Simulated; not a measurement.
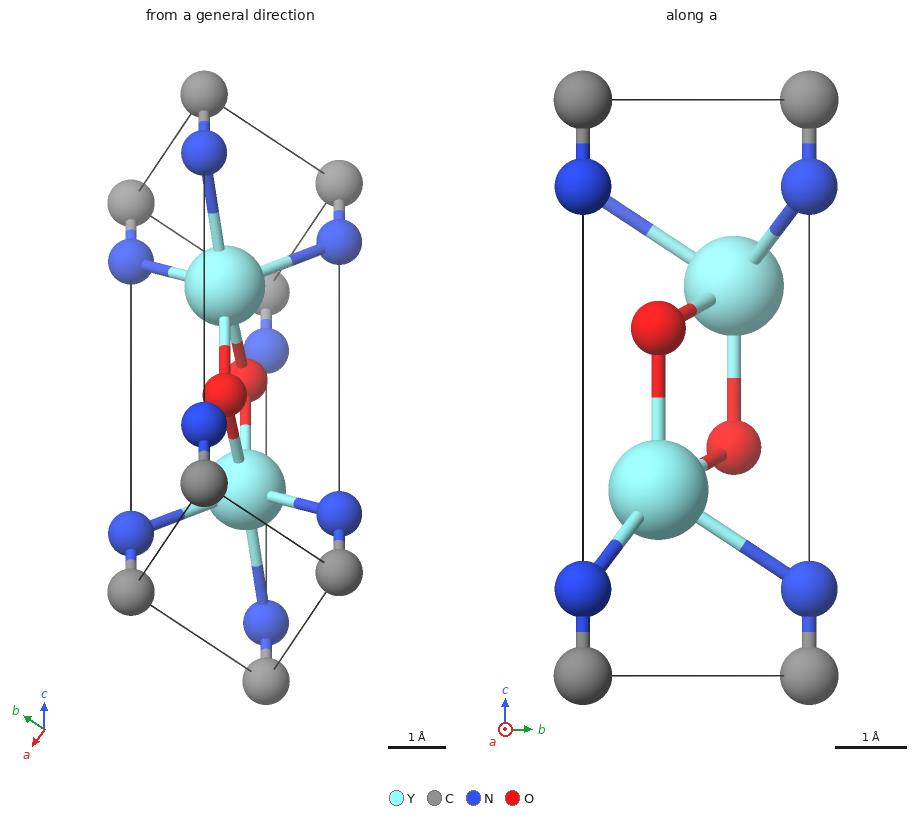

This ball-and-stick model is shown from a general direction and along the a axis. The box is the conventional unit cell; atoms on or close to its faces, edges and corners are drawn wherever they repeat.

The cell is given by a = 3.726 Å, b = 3.726 Å, c = 8.211 Å, α = 90.00°, β = 90.00°, γ = 120.00°.

**What is the formula of the compound?**

Y2CN2O2. The cell holds 2 Y, 1 C, 2 N, 2 O, counting shared atoms by their share.

**Determine the space group.**

P-3m1 (No. 164), with Y on 2d, C on 1a, N on 2c and O on 2d.

**Describe the bonded network.**

The bonds build a three-dimensional framework.

Starting structure: a structure listed in the Materials Project. The geometry comes from a coarse first relaxation with the program, DFT PBE, scalar-relativistic, plane waves, PAW.

The PBE cell relaxation behind this (7 atoms in its input) took 15 s on one thread of Arm Neoverse V1, with a peak memory of 0.37 GiB. The host was shared, so the time is rough. The program was a development build.
